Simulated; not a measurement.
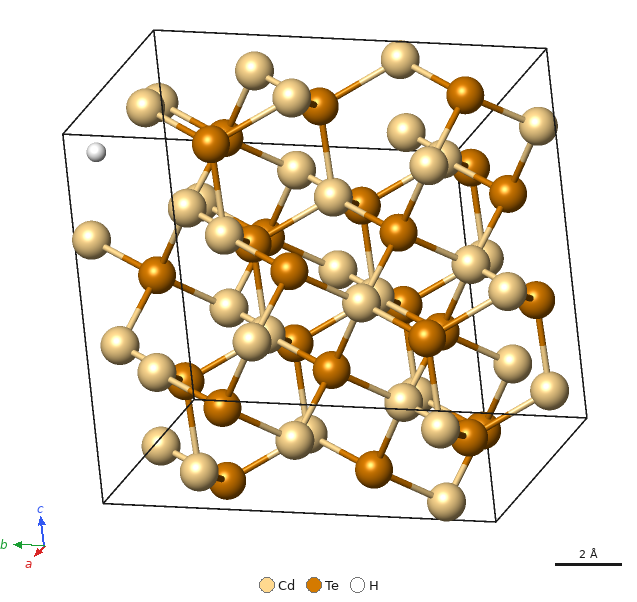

Drawn in the ball-and-stick manner and seen from a general direction. Atoms at the boundary of the simulation cell (the box) are drawn once for each face, edge or corner they touch. Cell: a = 12.093 Å, b = 12.093 Å, c = 12.093 Å, α = 84.11°, β = 84.11°, γ = 84.11°.

What can be read from this drawing?

- The formula is Cd24Te24H.
- Space group R3 (No. 146), lattice rhombohedral (trigonal R).
- The cell has 49 atoms, namely 24 Cd, 24 Te, 1 H.
- Cd is coordinated by four Te in a tetrahedral arrangement at about 2.9 Å. Each Te atom is coordinated by four Cd in a tetrahedral arrangement at about 2.9 Å.
- The bonds build a three-dimensional framework; H atoms get no bond from the drawing's distance rule.

It goes back to a structure listed in the Materials Project, repeated into a supercell with a point defect put in. The atoms were relaxed in a fixed cell with DFT PBE, scalar-relativistic, plane waves, PAW.

Timing: the PBE relaxation behind this (49 atoms in its input) needed 23 min on 4 threads of Arm Neoverse V1, with a peak memory of 7.7 GiB. The host was shared with other jobs. The program was a development build.
